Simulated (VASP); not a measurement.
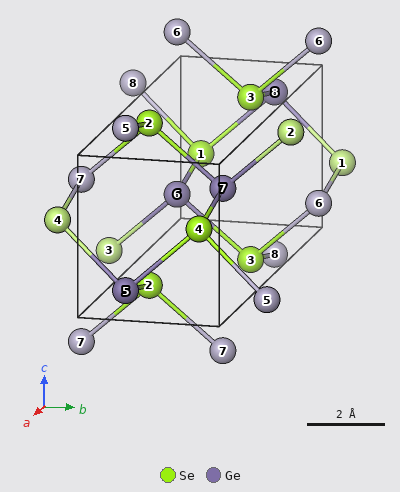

The structure as given in the input (ball-and-stick view of the cell of the calculation, seen slightly off an axis; neighbours outside the cell are drawn fainter; atoms are numbered from 1 in the order of the input). Near neighbours in the crystal (not all of them lie inside the picture): Se has 3 Ge at 2.54 to 2.58 Å; Ge has 3 Se at 2.54 to 2.58 Å.

Run report: GeSe, geometry relaxation (part 1 of 3)

System: GeSe (8 atoms in the cell).
Method: Kohn-Sham DFT of a periodic cell, RPBE with D3, VASP PAW PBE potentials, recommended (VASP 6.6.1).

The structure derives from an entry of the Crystallography Open Database. The run did not end well.

INCAR:
```
SYSTEM = GeSe
PREC = Accurate
ENCUT = 600
EDIFF = 1E-6
ISMEAR = -1
SIGMA = 0.05
LREAL = .False.
LASPH = .True.
NELM = 100
ALGO = Normal
ISIF = 3
LWAVE = .False.
LCHARG = .False.
GGA = RP
IVDW = 11
IBRION = 2
NSW = 40
EDIFFG = -0.01
```

KPOINTS:
```
Automatic mesh
0
Gamma
  3 7 6
  0 0 0
```

POSCAR:
```
GeSe
1.0
   10.7900000000      0.0000000000      0.0000000000
    0.0000000000      3.8200000000      0.0000000000
    0.0000000000      0.0000000000      4.3800000000
Se Ge
4 4
Direct
    0.1480000000      0.2500000000      0.5030000000
    0.6480000000      0.2500000000      0.9970000000
    0.3520000000      0.7500000000      0.0030000000
    0.8520000000      0.7500000000      0.4970000000
    0.8790000000      0.2500000000      0.1060000000
    0.3790000000      0.2500000000      0.3940000000
    0.6210000000      0.7500000000      0.6060000000
    0.1210000000      0.7500000000      0.8940000000
```

Run on 1 thread of Intel Xeon @ 2.50GHz (Skylake/Cascade Lake), 64 GiB of memory available, shared host.

Launch command:
```bash
cat potpaw_PBE.64/Se/POTCAR potpaw_PBE.64/Ge_d/POTCAR > POTCAR
mpirun -np 1 vasp_std > vasp.out
```

OSZICAR:
```
N       E                     dE             d eps       ncg     rms          rms(c)
DAV:   1     0.986448448520E+03    0.98645E+03   -0.39505E+04  3920   0.388E+03
DAV:   2     0.169025553627E+03   -0.81742E+03   -0.78524E+03  3072   0.110E+03
DAV:   3    -0.147278671321E+02   -0.18375E+03   -0.17542E+03  3504   0.250E+02
DAV:   4    -0.306694068978E+02   -0.15942E+02   -0.15705E+02  3720   0.789E+01
DAV:   5    -0.311404660817E+02   -0.47106E+00   -0.46980E+00  3512   0.146E+01    0.732E+00
DAV:   6    -0.308643149169E+02    0.27615E+00   -0.64269E-01  4296   0.460E+00    0.455E+00
DAV:   7    -0.308670279595E+02   -0.27130E-02   -0.31907E-01  4016   0.232E+00    0.997E-01
DAV:   8    -0.308645772159E+02    0.24507E-02   -0.39915E-02  4024   0.153E+00    0.232E-01
DAV:   9    -0.308654416721E+02   -0.86446E-03   -0.49146E-03  3624   0.498E-01    0.826E-02
DAV:  10    -0.308656121126E+02   -0.17044E-03   -0.47447E-04  3536   0.110E-01    0.339E-02
DAV:  11    -0.308656697735E+02   -0.57661E-04   -0.84454E-05  3736   0.626E-02    0.121E-02
DAV:  12    -0.308656661022E+02    0.36713E-05   -0.12628E-05  3352   0.225E-02    0.374E-03
DAV:  13    -0.308656671490E+02   -0.10468E-05   -0.35277E-06  2920   0.946E-03    0.163E-03
DAV:  14    -0.308656673308E+02   -0.18173E-06   -0.29871E-07  2152   0.382E-03
   1 F= -.34014292E+02 E0= -.34014276E+02  d E =-.340143E+02
       N       E                     dE             d eps       ncg     rms          rms(c)
DAV:   1    -0.400249150671E+02   -0.91592E+01   -0.16677E+02  4048   0.169E+02    0.173E+01
DAV:   2    -0.334096927587E+02    0.66152E+01   -0.96838E+00  3640   0.324E+01    0.888E+00
DAV:   3    -0.312019968842E+02    0.22077E+01   -0.55531E+00  3712   0.217E+01    0.166E+00
DAV:   4    -0.310891922779E+02    0.11280E+00   -0.37465E-01  3712   0.593E+00    0.868E-01
DAV:   5    -0.310718726187E+02    0.17320E-01   -0.53436E-02  3904   0.143E+00    0.357E-01
DAV:   6    -0.310717896544E+02    0.82964E-04   -0.36090E-03  3728   0.330E-01    0.227E-01
DAV:   7    -0.310719634314E+02   -0.17378E-03   -0.10451E-03  3776   0.340E-01    0.561E-02
DAV:   8    -0.310719542888E+02    0.91427E-05   -0.54567E-05  3536   0.587E-02    0.146E-02
DAV:   9    -0.310719537278E+02    0.56101E-06   -0.44127E-06  2808   0.168E-02
   2 F= -.34144095E+02 E0= -.34144090E+02  d E =-.129803E+00
       N       E                     dE             d eps       ncg     rms          rms(c)
DAV:   1    -0.326656320696E+02   -0.15937E+01   -0.24103E+01  3984   0.500E+01    0.761E+00
DAV:   2    -0.314893636034E+02    0.11763E+01   -0.19959E+00  3864   0.154E+01    0.372E+00
DAV:   3    -0.311265415892E+02    0.36282E+00   -0.79557E-01  4192   0.840E+00    0.101E+00
DAV:   4    -0.311022256241E+02    0.24316E-01   -0.61280E-02  3808   0.252E+00    0.409E-01
DAV:   5    -0.311001532646E+02    0.20724E-02   -0.76703E-03  3832   0.471E-01    0.165E-01
DAV:   6    -0.311001418702E+02    0.11394E-04   -0.51312E-04  4168   0.187E-01    0.519E-02
DAV:   7    -0.311001446658E+02   -0.27956E-05   -0.72996E-05  3688   0.753E-02    0.167E-02
DAV:   8    -0.311001418879E+02    0.27779E-05   -0.81023E-06  3520   0.253E-02    0.336E-03
DAV:   9    -0.311001423543E+02   -0.46635E-06   -0.77441E-07  2056   0.105E-02
   3 F= -.34250423E+02 E0= -.34250416E+02  d E =-.236131E+00
       N       E                     dE             d eps       ncg     rms          rms(c)
DAV:   1    -0.311015730020E+02   -0.14311E-02   -0.63966E-02  4032   0.278E+00    0.377E-01
DAV:   2    -0.310986067574E+02    0.29662E-02   -0.47107E-03  3880   0.737E-01    0.187E-01
DAV:   3    -0.310976705011E+02    0.93626E-03   -0.21522E-03  4160   0.446E-01    0.460E-02
DAV:   4    -0.310976179182E+02    0.52583E-04   -0.16887E-04  3872   0.135E-01    0.193E-02
DAV:   5    -0.310976143342E+02    0.35840E-05   -0.19297E-05  3904   0.252E-02    0.805E-03
DAV:   6    -0.310976143011E+02    0.33142E-07   -0.83998E-07  1984   0.831E-03
   4 F= -.34250725E+02 E0= -.34250718E+02  d E =-.236434E+00
       N       E                     dE             d eps       ncg     rms          rms(c)
DAV:   1    -0.311190162156E+02   -0.21402E-01   -0.31935E+00  4072   0.102E+01    0.588E-01
DAV:   2    -0.311186220826E+02    0.39413E-03   -0.78636E-02  3784   0.198E+00    0.281E-01
DAV:   3    -0.311166222478E+02    0.19998E-02   -0.50260E-03  4384   0.530E-01    0.117E-01
DAV:   4    -0.311162284705E+02    0.39378E-03   -0.59342E-04  3936   0.156E-01    0.474E-02
DAV:   5    -0.311162021985E+02    0.26272E-04   -0.10697E-04  3824   0.968E-02    0.147E-02
DAV:   6    -0.311162026500E+02   -0.45146E-06   -0.57526E-06  3472   0.161E-02
   5 F= -.34269724E+02 E0= -.34269719E+02  d E =-.189990E-01
       N       E                     dE             d eps       ncg     rms          rms(c)
DAV:   1    -0.311612916100E+02   -0.45089E-01   -0.16399E+01  4600   0.241E+01    0.131E+00
DAV:   2    -0.311462502711E+02    0.15041E-01   -0.26076E-01  3848   0.391E+00    0.640E-01
DAV:   3    -0.311356461890E+02    0.10604E-01   -0.20414E-02  4056   0.116E+00    0.257E-01
DAV:   4    -0.311336454781E+02    0.20007E-02   -0.30894E-03  3960   0.332E-01    0.104E-01
DAV:   5    -0.311335016349E+02    0.14384E-03   -0.47926E-04  3768   0.166E-01    0.343E-02
DAV:   6    -0.311335037734E+02   -0.21385E-05   -0.33167E-05  3784   0.518E-02    0.149E-02
DAV:   7    -0.311335030585E+02    0.71489E-06   -0.43925E-06  2992   0.131E-02
   6 F= -.34285667E+02 E0= -.34285665E+02  d E =-.349419E-01
```

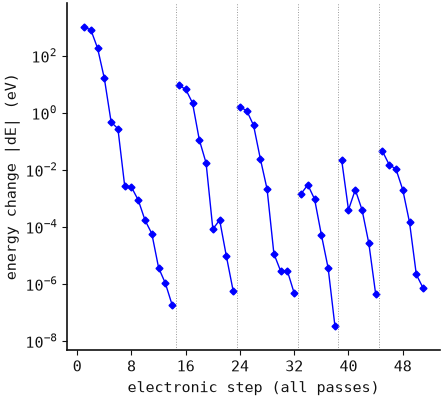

Convergence of the self-consistent field: energy change |dE| against the electronic step. Each stretch between dotted lines is the SCF of one geometry step of a relaxation. The 6 ionic steps take 6 to 14 electronic steps each.

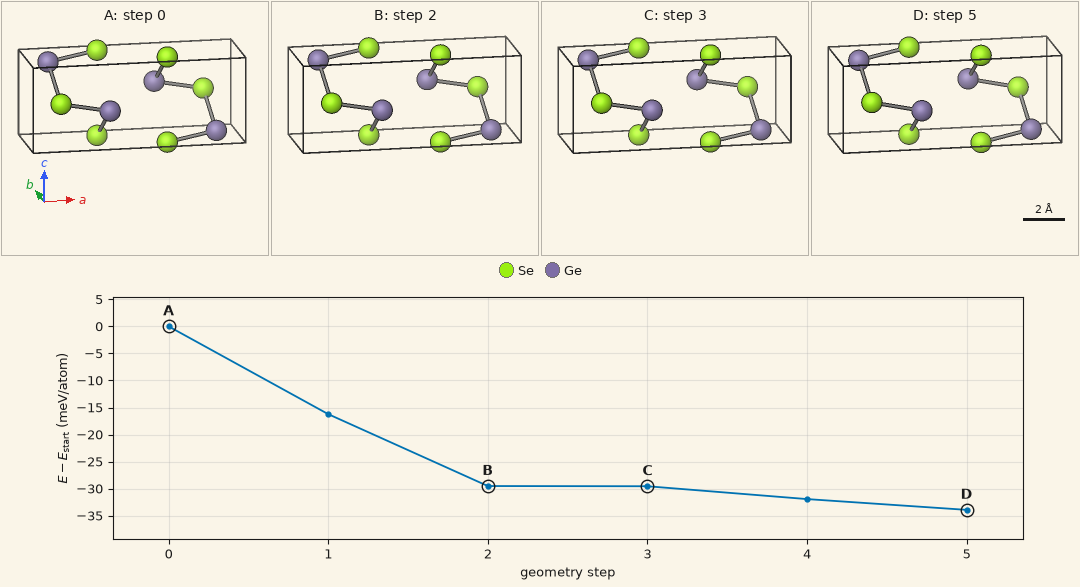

Frames of the relaxation (ball-and-stick view of the cell of the calculation, seen slightly off an axis) above the curves, on which the letters mark them (steps are counted from 0).

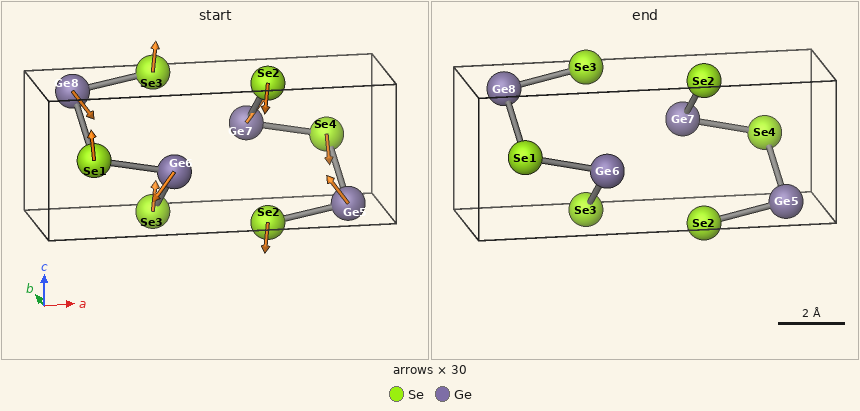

Before (left) and after (right) the relaxation, at one scale (ball-and-stick view of the cell of the calculation, seen slightly off an axis). The orange arrows give the displacements (without the part carried along by the change of the cell), magnified 30 times. The run was cut off at its time limit before the relaxation converged, so the last structure is only a point on the way. The largest moves relative to the cell, 0.039 Å, are those of Ge5, Ge6, Ge7 and Ge8. By element the largest moves are Ge 0.039 Å, Se 0.033 Å. The volume changes by +8.2 %, with a 10.790 → 11.099 Å (+2.9 %), b 3.820 → 3.928 Å (+2.8 %), c 4.380 → 4.478 Å (+2.2 %). Among the contacts that change: Se1–Ge6 2.538 → 2.604 Å, Se1–Ge8 2.582 → 2.604 Å. Among the angles that change: Ge6–Se3–Ge6 95.4° → 98.0°, Se3–Ge6–Se3 95.4° → 98.0°. The space group stays Pnma (No. 62). Over 5 geometry steps the energy falls by 33.9 meV per atom. Largest force component: 0.25 eV/Å at the start, 0.052 eV/Å at the end. (Atoms are counted from 1 in the order of the input.)

Parts of OUTCAR:
```
SYSTEM = GeSe
   PREC = Accurate
   ENCUT = 600
   EDIFF = 1E-6
   ISMEAR = -1
   LREAL = .False.
   LASPH = .True.
   NELM = 100
   ISIF = 3
   GGA = RP
   IVDW = 11
   IBRION = 2
   NSW = 40
   EDIFFG = -0.01
 IVDW          = 11
 VDW_S6        =  1.00000000  s6, scaling of the dipole-dipole dispersion
 VDW_S8        =  0.51400000  s8, scaling of the dipole-quadrupole dispersion
 VDW_RADIUS    = 50.20216178  two-body interaction cutoff (in Angstroms)
 VDW_CNRADIUS  = 21.16708996  CN, coordination number cutoff (in Angstroms)

 ion  position               nearest neighbor table
   1  0.148  0.250  0.503-   6 2.54   8 2.58   8 2.58
   2  0.648  0.250  0.997-   5 2.54   7 2.58   7 2.58
   3  0.352  0.750  0.003-   8 2.54   6 2.58   6 2.58
   4  0.852  0.750  0.497-   7 2.54   5 2.58   5 2.58
   5  0.879  0.250  0.106-   2 2.54   4 2.58   4 2.58
   6  0.379  0.250  0.394-   1 2.54   3 2.58   3 2.58
   7  0.621  0.750  0.606-   4 2.54   2 2.58   2 2.58
   8  0.121  0.750  0.894-   3 2.54   1 2.58   1 2.58

  LATTYP: Found a simple orthorhombic cell.
 ALAT       =     3.8200000000
 B/A-ratio  =     1.1465968586
 C/A-ratio  =     2.8246073298

  Lattice vectors:

 A1 = (   0.0000000000,   3.8200000000,   0.0000000000)
 A2 = (   0.0000000000,   0.0000000000,   4.3800000000)
 A3 = (  10.7900000000,   0.0000000000,   0.0000000000)

Analysis of symmetry for initial positions (statically):
=====================================================================
 Subroutine PRICEL returns:
 Original cell was already a primitive cell.

 Routine SETGRP: Setting up the symmetry group for a
 simple orthorhombic supercell.

 Subroutine GETGRP returns: Found  8 space group operations
 (whereof  2 operations were pure point group operations)
 out of a pool of  8 trial point group operations.

The static configuration has the point symmetry S_2 .
 The point group associated with its full space group is D_2h.

Analysis of symmetry for dynamics (positions and initial velocities):
=====================================================================
 Subroutine PRICEL returns:
 Original cell was already a primitive cell.

 Routine SETGRP: Setting up the symmetry group for a
 simple orthorhombic supercell.

 Subroutine GETGRP returns: Found  8 space group operations
 (whereof  2 operations were pure point group operations)
 out of a pool of  8 trial point group operations.

The dynamic configuration has the point symmetry S_2 .
 The point group associated with its full space group is D_2h.

 Subroutine INISYM returns: Found  8 space group operations
 (whereof  2 operations are pure point group operations),
 and found     1 'primitive' translations

----------------------------------------------------------------------------------------

                                     Primitive cell

  volume of cell :     180.5340

  direct lattice vectors                    reciprocal lattice vectors
    10.790000000  0.000000000  0.000000000     0.092678406  0.000000000  0.000000000
     0.000000000  3.820000000  0.000000000     0.000000000  0.261780105  0.000000000
     0.000000000  0.000000000  4.380000000     0.000000000  0.000000000  0.228310502

  length of vectors
    10.790000000  3.820000000  4.380000000     0.092678406  0.261780105  0.228310502

  position of ions in fractional coordinates (direct lattice)
     0.148000000  0.250000000  0.503000000
     0.648000000  0.250000000  0.997000000
     0.352000000  0.750000000  0.003000000
     0.852000000  0.750000000  0.497000000
     0.879000000  0.250000000  0.106000000
     0.379000000  0.250000000  0.394000000
     0.621000000  0.750000000  0.606000000
     0.121000000  0.750000000  0.894000000

  ion indices of the primitive-cell ions
   primitive index   ion index
                 1           1
                 2           2
                 3           3
                 4           4
                 5           5
                 6           6
                 7           7
                 8           8

----------------------------------------------------------------------------------------

 KPOINTS: Automatic mesh

Automatic generation of k-mesh.
 Grid dimensions read from file:
 generate k-points for:    3    7    6

 Generating k-lattice:

  Cartesian coordinates                     Fractional coordinates (reciprocal lattice)
     0.030892802  0.000000000  0.000000000     0.333333333  0.000000000  0.000000000
     0.000000000  0.037397158  0.000000000     0.000000000  0.142857143  0.000000000
     0.000000000  0.000000000  0.038051750     0.000000000  0.000000000  0.166666667

  Length of vectors
     0.030892802  0.037397158  0.038051750

  Shift w.r.t. Gamma in fractional coordinates (k-lattice)
     0.000000000  0.000000000  0.000000000

 Subroutine IBZKPT returns following result:
 ===========================================

 Found     32 irreducible k-points:

 Following reciprocal coordinates:
            Coordinates               Weight
  0.000000  0.000000  0.000000      1.000000
  0.333333  0.000000  0.000000      2.000000
  0.000000  0.142857  0.000000      2.000000
  0.333333  0.142857  0.000000      4.000000
  0.000000  0.285714  0.000000      2.000000
  0.333333  0.285714  0.000000      4.000000
  0.000000  0.428571  0.000000      2.000000
  0.333333  0.428571  0.000000      4.000000
  0.000000  0.000000  0.166667      2.000000
  0.333333  0.000000  0.166667      4.000000
  0.000000  0.142857  0.166667      4.000000
  0.333333  0.142857  0.166667      8.000000
  0.000000  0.285714  0.166667      4.000000
  0.333333  0.285714  0.166667      8.000000
  0.000000  0.428571  0.166667      4.000000
  0.333333  0.428571  0.166667      8.000000
  0.000000  0.000000  0.333333      2.000000
  0.333333  0.000000  0.333333      4.000000
  0.000000  0.142857  0.333333      4.000000
  0.333333  0.142857  0.333333      8.000000
  0.000000  0.285714  0.333333      4.000000
  0.333333  0.285714  0.333333      8.000000
  0.000000  0.428571  0.333333      4.000000
  0.333333  0.428571  0.333333      8.000000
 [... further k-points ...]
```
